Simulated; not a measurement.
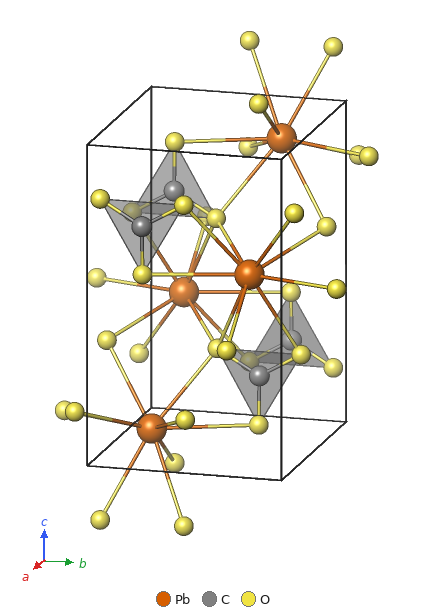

Polyhedral drawing of the structure, looking slightly off an axis. The parallelepiped is the conventional unit cell. A few atoms beyond the faces are included.

PbCO3, space group Pnma (No. 62), a = 5.989 Å, b = 5.174 Å, c = 8.514 Å, α = 90.00°, β = 90.00°, γ = 90.00°. It goes back to a structure listed in the Materials Project. Earlier steps of the study, as a rule a relaxation of our own, may have changed the cell and positions, so they can lie some per cent off the listed ones. A calculation with the program used it as input.

This one geometry was computed with an electronic-structure code (DFT, plane waves, PAW) at five levels of theory: PBE0, HSE06, PBE with spin-orbit coupling, PBE and r2SCAN.

### Which level gives the highest pressure at this volume, and what does that say about its equilibrium volume?

Highest: PBE with spin-orbit coupling (5.2 GPa) and PBE (5.3 GPa), which points to the largest equilibrium volume. Lowest, with the smallest volume: PBE0 (0.6 GPa) and HSE06 (0.7 GPa). Levels within 0.5 GPa of each other can't be told apart.

### How does the band gap change with the level of theory?

PBE with spin-orbit coupling: a gap of 3.04 eV, indirect; PBE: a gap of 3.27 eV, indirect; r2SCAN: a gap of 3.69 eV, indirect; HSE06: a gap of 4.49 eV, indirect; PBE0: a gap of 5.21 eV, indirect.

### Collect the results in a table.

| level | cutoff (eV) | k-mesh of the run's cell | gap (eV) | pressure (GPa) |
| --- | --- | --- | --- | --- |
| PBE0 | 420 | 4×4×2 | 5.21 | 0.6 |
| HSE06 | 420 | 4×4×2 | 4.49 | 0.7 |
| PBE with spin-orbit coupling | 420 | 4×6×4 | 3.04 | 5.2 |
| PBE | 420 | 4×6×4 | 3.27 | 5.3 |
| r2SCAN | 500 | 4×6×4 | 3.69 | 1.2 |

Gaps are taken on the k-mesh, the band path or extra points of each run.

Time and hardware: 5 timed runs behind this (inputs of 20 atoms) took 14 s to 3.3 min of wall time each (median 30 s), on one NVIDIA H100 GPU, with 2 threads of AMD EPYC 7R13 (Zen 3). For example: r2SCAN single point, 17 s; PBE band structure, 30 s; HSE06 single point, 2.4 min; PBE0 single point, 3.3 min. Each time covers all that its run computed. The hosts were shared, so the times are rough. The program was a development build.
